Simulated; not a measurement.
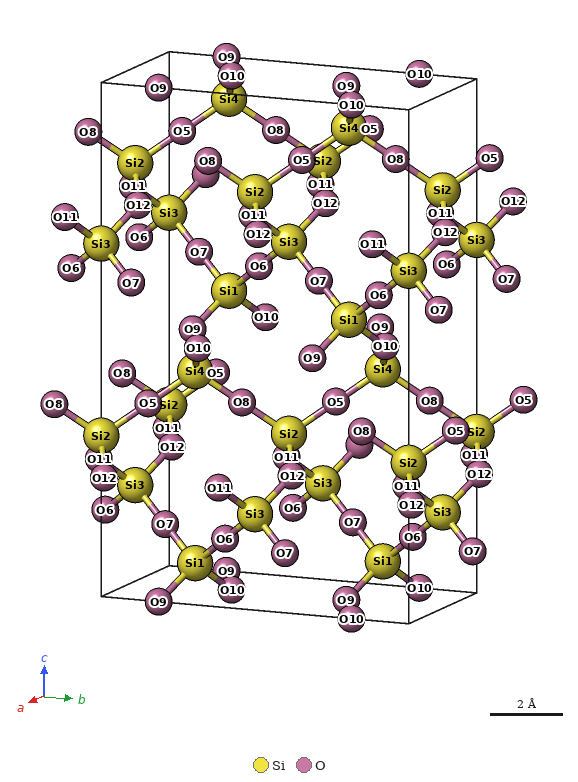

Figure 1. The structure (ball-and-stick view of the cell 4 times as large as that of the calculation, set on its symmetry axes, seen slightly off an axis; bonded neighbours outside the cell are drawn too; atoms are numbered from 1 in the order of the input). An atom can appear more than once, as a periodic image.

## What a change does: single-point calculation on SiO$_{2}$

System: SiO$_{2}$ (Fddd, 12 atoms in the cell).
Method of the first run: DFT, PBE, plane waves, PAW, no spin polarisation.

The structure derives from a Materials Project entry. Text and figures count atoms from 1; the logs count them from 0 in places.

**The input, the first run**
```yaml
crystal:
  lattice:
    - [0.0, 4.71625711, 7.3627753715]
    - [2.3595806657, 0.0, 7.3627753715]
    - [2.3595806657, 4.71625711, 0.0]
  atoms:
    - { symbol: Si, position: [0.56323108, 0.56323108, 0.93676892] }
    - { symbol: Si, position: [0.31323108, 0.31323108, 0.68676892] }
    - { symbol: Si, position: [0.68676892, 0.68676892, 0.31323108] }
    - { symbol: Si, position: [0.93676892, 0.93676892, 0.56323108] }
    - { symbol: O, position: [0.625, 0.125, 0.625] }
    - { symbol: O, position: [0.625, 0.625, 0.125] }
    - { symbol: O, position: [0.625, 0.625, 0.625] }
    - { symbol: O, position: [0.125, 0.625, 0.625] }
    - { symbol: O, position: [0.1865604, 0.8134396, 0.1865604] }
    - { symbol: O, position: [0.8134396, 0.1865604, 0.8134396] }
    - { symbol: O, position: [0.4365604, 0.0634396, 0.4365604] }
    - { symbol: O, position: [0.0634396, 0.4365604, 0.0634396] }
basis:
  ecutwfc: 420
kpoints:
  mp_grid: { grid: [6, 6, 6] }
hamiltonian:
  xc: pbe
scf:
  occupations: { method: gaussian, width: 0.02 }
  mixing: { algorithm: anderson, beta: 0.05, ndim: 8 }
output:
  forces: true
  eigenvalues: true
  stress: true
```

Command:
```bash
dft run input.yaml --threads 2 --pin off --max-ram 5120MiB --backend cpu --events-out ev --progress --plain --runs-dir out
```

Hardware: 2 threads of Arm Neoverse V1, 24 GiB of memory available, shared host.

**Output, shortened to warnings, some set-up lines, iterations and results (the first run)**
```
Basis set: ecut = 420 eV, 3169 PW (Γ), exchange–correlation on 120×108×72 points (8 copies of the dense FFT grid, shifted against one another)
Symmetry: 8 space group operations
k-points: 46 of 216
Initial density: superposition of atomic densities (neutral atoms: chi_scale 0, normalization atom), corrected by the library's trained network
[...]
SCF iter   1: F=—  HF=-7096.124619 eV  |F-HF|=—  |Δ(HF+E_count)|=         —  Δρ=1.40e-3  dr2=2.27e-3  ethr=1.77e-3  ⟨swp⟩=7.3  Hψ=10275  notcnv=0  defer=39
SCF iter   2: F=—  HF=-7096.126973 eV  |F-HF|=—  |Δ(HF+E_count)|=   2.35e-3  Δρ=1.30e-3  dr2=1.89e-3  ethr=3.55e-6  ⟨swp⟩=3.0  Hψ=4428  notcnv=0  defer=229  κ⁻¹=1.0e0(r=1)
SCF iter   3: F=—  HF=-7096.127474 eV  |F-HF|=—  |Δ(HF+E_count)|=   5.01e-4  Δρ=9.92e-4  dr2=1.04e-3  ethr=2.95e-6  ⟨swp⟩=1.0  Hψ=1782  notcnv=0  defer=93  κ⁻¹=5.0e-2(r=2)
SCF iter   4: F=—  HF=-7096.128639 eV  |F-HF|=—  |Δ(HF+E_count)|=   1.16e-3  Δρ=5.20e-4  dr2=1.79e-4  ethr=1.63e-6  ⟨swp⟩=2.0  Hψ=3273  notcnv=0  defer=93  κ⁻¹=6.5e-6(r=3)
SCF iter   5: F=—  HF=-7096.129141 eV  |F-HF|=—  |Δ(HF+E_count)|=   5.02e-4  Δρ=2.03e-4  dr2=4.18e-5  ethr=2.79e-7  ⟨swp⟩=2.5  Hψ=3296  notcnv=0  defer=93  κ⁻¹=3.3e-6(r=4)
SCF iter   6: F=—  HF=-7096.129184 eV  |F-HF|=—  |Δ(HF+E_count)|=   4.34e-5  Δρ=9.74e-5  dr2=6.42e-6  ethr=6.52e-8  ⟨swp⟩=2.0  Hψ=3221  notcnv=0  defer=93  κ⁻¹=9.6e-7(r=5)
SCF iter   7: F=—  HF=-7096.129203 eV  |F-HF|=—  |Δ(HF+E_count)|=   1.91e-5  Δρ=5.94e-5  dr2=3.98e-6  ethr=1.00e-8  ⟨swp⟩=2.0  Hψ=3254  notcnv=0  defer=93  κ⁻¹=1.3e-7(r=6)
SCF iter   8: F=—  HF=-7096.129202 eV  |F-HF|=—  |Δ(HF+E_count)|=   1.08e-6  Δρ=4.86e-5  dr2=2.40e-6  ethr=6.22e-9  ⟨swp⟩=1.0  Hψ=1782  notcnv=0  defer=93  κ⁻¹=9.2e-8(r=7)
SCF iter   9: F=—  HF=-7096.129206 eV  |F-HF|=—  |Δ(HF+E_count)|=   3.21e-6  Δρ=1.39e-5  dr2=1.80e-7  ethr=3.75e-9  ⟨swp⟩=2.0  Hψ=2886  notcnv=0  defer=93  κ⁻¹=1.4e-8(r=7)
SCF iter  10: F=—  HF=-7096.129206 eV  |F-HF|=—  |Δ(HF+E_count)|=   1.06e-8  Δρ=1.11e-5  dr2=1.03e-7  ethr=1.56e-10  ⟨swp⟩=10.3  Hψ=7755  notcnv=0  κ⁻¹=3.9e-8(r=7)
SCF iter  11: F=-7096.129206 eV  HF=-7096.129206 eV  |F-HF|=2.98e-8  |Δ(HF+E_count)|=   1.06e-7  Δρ=6.59e-6  dr2=5.31e-8  ethr=1.56e-10  ⟨swp⟩=4.9  Hψ=6824  notcnv=0
SCF 1 converged in 11 iterations: F = -7096.129206 eV  dr2 = 5.31e-8
SCF converged after 11 iterations
Stability not checked: this state was not tested for a lower state beside it, because the mixer in use, unlike msr1, does not test its closes by its own steps (another_mixer; see scf.mixing.algorithm and scf.lower_state_search)
Free energy (F): -7096.129206 eV
Harris-Foulkes:  -7096.129206 eV  (|F-HF|=2.98e-8)
Internal energy: -7096.129206 eV  (E = F + TS)
E sigma→0 (E₀):  -7096.129206 eV
Fermi energy:    4.702018 eV
--- Per-component energies (eV) ---
  E_band       = -325.226059
  E_kinetic    = 1613.118723
  E_local      = -4269.911355  (includes V_loc(G=0)·N_el)
  E_nonlocal   = 481.462132
  E_hartree    = 1553.128567
  E_xc         = -817.365924
  E_vxc        = -948.763338  (∫ρ·V_xc dr)
  E_paw        = -3325.924410  (= ΣΔE_a)
  E_vpaw       = -307.404716  (= ΣTr[D̂ρ^β])
  E_aug_tail   = 0.020939  (compensation charges beyond the density's cutoff)
  E_ewald      = -2330.657877
  E_smearing   = -0.000000  (= −TS)
  E_closure    = 0.000000  (closes the sum)
  Σ components = -7096.129206   (vs F -7096.129206, Δ=0.00e0)
--- Forces (eV/Å), atoms counted from 1 ---
  atom   1  Si     0.00000000    -0.00000000    -0.06798981
  atom   2  Si    -0.00000000     0.00000000    -0.06798981
  atom   3  Si    -0.00000000     0.00000000     0.06798981
  atom   4  Si     0.00000000     0.00000000     0.06798981
  atom   5  O     -0.00000000     0.00000000     0.00000000
  atom   6  O      0.00000000     0.00000000    -0.00000000
  atom   7  O      0.00000000     0.00000000     0.00000000
  atom   8  O      0.00000000     0.00000000     0.00000000
  atom   9  O      0.00000000    -0.36605423     0.00000000
  atom  10  O      0.00000000     0.36605423     0.00000000
  atom  11  O      0.00000000    -0.36605423     0.00000000
  atom  12  O     -0.00000000     0.36605423    -0.00000000
  max |Σ_I F_I| component: 5.42e-20 eV/Å
--- Stress (GPa, compression-positive) ---
        4.867960       0.000000      -0.000000
        0.000000       5.141423       0.000000
       -0.000000       0.000000       4.964060
  P = ⅓ Tr σ = 4.9911 GPa (49.911 kbar)
```

For the second run the input was changed thus:
```diff
-  mixing: { algorithm: anderson, beta: 0.05, ndim: 8 }
+  populations: true
```

Predict how the results change.

Both reach the same energy, so the change doesn't alter the result. The SCF takes 6 iterations against 11.

**Output, shortened to warnings, some set-up lines, iterations and results (the second run)**
```
Basis set: ecut = 420 eV, 3169 PW (Γ), exchange–correlation on 120×108×72 points (8 copies of the dense FFT grid, shifted against one another)
Symmetry: 8 space group operations
k-points: 46 of 216
Initial density: superposition of atomic densities (neutral atoms: chi_scale 0, normalization atom), corrected by the library's trained network
[...]
SCF iter   1: F=—  HF=-7096.124619 eV  |F-HF|=—  |Δ(HF+E_count)|=         —  Δρ=1.40e-3  dr2=2.27e-3  ethr=1.77e-3  ⟨swp⟩=7.3  Hψ=10275  notcnv=0  defer=39
SCF iter   2: F=—  HF=-7096.128348 eV  |F-HF|=—  |Δ(HF+E_count)|=   3.73e-3  Δρ=5.79e-4  dr2=2.24e-4  ethr=3.55e-6  ⟨swp⟩=3.0  Hψ=4642  notcnv=0  defer=242
SCF iter   3: F=—  HF=-7096.129085 eV  |F-HF|=—  |Δ(HF+E_count)|=   7.37e-4  Δρ=2.41e-4  dr2=5.99e-5  ethr=3.50e-7  ⟨swp⟩=2.0  Hψ=2748  notcnv=0  defer=242
SCF iter   4: F=—  HF=-7096.129202 eV  |F-HF|=—  |Δ(HF+E_count)|=   1.17e-4  Δρ=5.41e-5  dr2=3.84e-6  ethr=9.35e-8  ⟨swp⟩=2.0  Hψ=3202  notcnv=0  defer=242
SCF iter   5: F=—  HF=-7096.129205 eV  |F-HF|=—  |Δ(HF+E_count)|=   2.66e-6  Δρ=2.32e-5  dr2=7.68e-7  ethr=6.01e-9  ⟨swp⟩=2.0  Hψ=2796  notcnv=0  defer=242
SCF iter   6: F=-7096.129206 eV  HF=-7096.129206 eV  |F-HF|=3.81e-8  |Δ(HF+E_count)|=   9.68e-7  Δρ=8.29e-6  dr2=9.22e-8  ethr=1.56e-10  ⟨swp⟩=11.0  Hψ=10858  notcnv=0
SCF 1 converged in 6 iterations: F = -7096.129206 eV  dr2 = 9.22e-8
SCF converged after 6 iterations
Free energy (F): -7096.129206 eV
Harris-Foulkes:  -7096.129206 eV  (|F-HF|=3.81e-8)
Internal energy: -7096.129206 eV  (E = F + TS)
E sigma→0 (E₀):  -7096.129206 eV
Fermi energy:    4.702138 eV
--- Per-component energies (eV) ---
  E_band       = -325.217601
  E_kinetic    = 1613.113457
  E_local      = -4269.893470  (includes V_loc(G=0)·N_el)
  E_nonlocal   = 481.459193
  E_hartree    = 1553.116251
  E_xc         = -817.365500
  E_vxc        = -948.762790  (∫ρ·V_xc dr)
  E_paw        = -3325.922199  (= ΣΔE_a)
  E_vpaw       = -307.402757  (= ΣTr[D̂ρ^β])
  E_aug_tail   = 0.020939  (compensation charges beyond the density's cutoff)
  E_ewald      = -2330.657877
  E_smearing   = -0.000000  (= −TS)
  E_closure    = -0.000000  (closes the sum)
  Σ components = -7096.129206   (vs F -7096.129206, Δ=0.00e0)
--- Forces (eV/Å), atoms counted from 1 ---
  atom   1  Si     0.00000000    -0.00000000    -0.06808016
  atom   2  Si    -0.00000000     0.00000000    -0.06808016
  atom   3  Si    -0.00000000     0.00000000     0.06808016
  atom   4  Si     0.00000000     0.00000000     0.06808016
  atom   5  O      0.00000000     0.00000000    -0.00000000
  atom   6  O      0.00000000     0.00000000     0.00000000
  atom   7  O      0.00000000     0.00000000     0.00000000
  atom   8  O      0.00000000     0.00000000    -0.00000000
  atom   9  O      0.00000000    -0.36605473     0.00000000
  atom  10  O      0.00000000     0.36605473     0.00000000
  atom  11  O      0.00000000    -0.36605473     0.00000000
  atom  12  O     -0.00000000     0.36605473    -0.00000000
  max |Σ_I F_I| component: 5.55e-17 eV/Å
--- Stress (GPa, compression-positive) ---
        4.867913       0.000000      -0.000000
        0.000000       5.142109       0.000000
       -0.000000       0.000000       4.964339
  P = ⅓ Tr σ = 4.9915 GPa (49.915 kbar)
--- Löwdin populations: 12 sites ---
  site symbol       q [e]
     0     Si      2.1938
     1     Si      2.1938
     2     Si      2.1938
     3     Si      2.1938
     4      O      6.7975
     5      O      6.7975
     6      O      6.7975
     7      O      6.7975
     8      O      6.7922
     9      O      6.7922
    10      O      6.7922
    11      O      6.7922
  spilling = 0.013533 (of n_electrons = 64.000000)
```

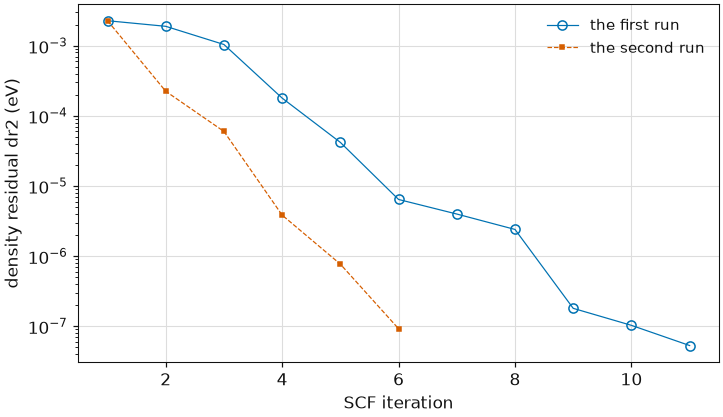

Figure 2. Convergence of the two runs: density residual dr2 against the SCF iteration. The first run takes 11 iterations in all, and the second run takes 6.

**The two runs side by side**

| quantity | the first run | the second run |
| --- | --- | --- |
| outcome | converged | converged |
| free energy per atom (eV) | −591.3441 | −591.3441 |
| gap on the mesh (eV) | 5.78 | 5.78 |
| pressure (GPa) | 4.99 | 4.99 |
| largest force (eV/Å) | 0.366 | 0.366 |
| SCF iterations | 11 | 6 |
| irreducible k-points | 46 | 46 |
| plane waves at Γ | 3169 | 3169 |
| wall time (shared host) | 14 s | 15 s |
